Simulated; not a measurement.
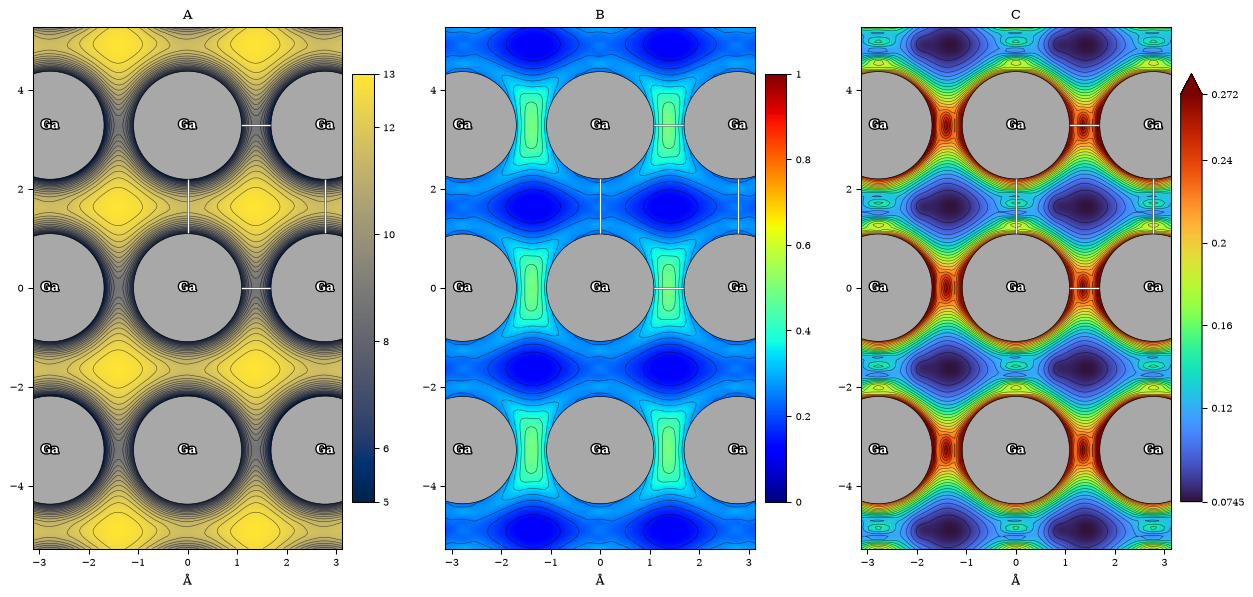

Ga: 3 fields on the (001) plane of the conventional cell, with unlabelled colour scales. Grey discs cover the atomic cores.

Space group P2₁/m; a cell that goes back to a database of computed crystals (as listed there, or changed since), not necessarily the ambient phase.

Theory: Kohn-Sham DFT of a periodic cell, PBE0, built-in PAW.

> Which field does each panel show? The fields are: electron localisation function, electrostatic potential energy of an electron and valence pseudo-density.

Panel A: electrostatic potential energy of an electron (low next to the atoms, rising into the space between them). Panel B: electron localisation function. Panel C: valence pseudo-density. From the grid: Ga–Ga (2.78 Å): ρ at the midpoint is about 0.27 e/Å³, with its minimum of 0.22 e/Å³ about 1.5 Å from Ga; the ELF is about 0.50 at the midpoint.

Run time: a run of the PBE0 single point behind this (2 atoms in its input) needed 57 s on 2 threads of Intel Xeon at 2.5 GHz (Skylake/Cascade Lake), with a peak memory of 0.94 GiB. The host was shared, so the time is rough. The program was a development build.
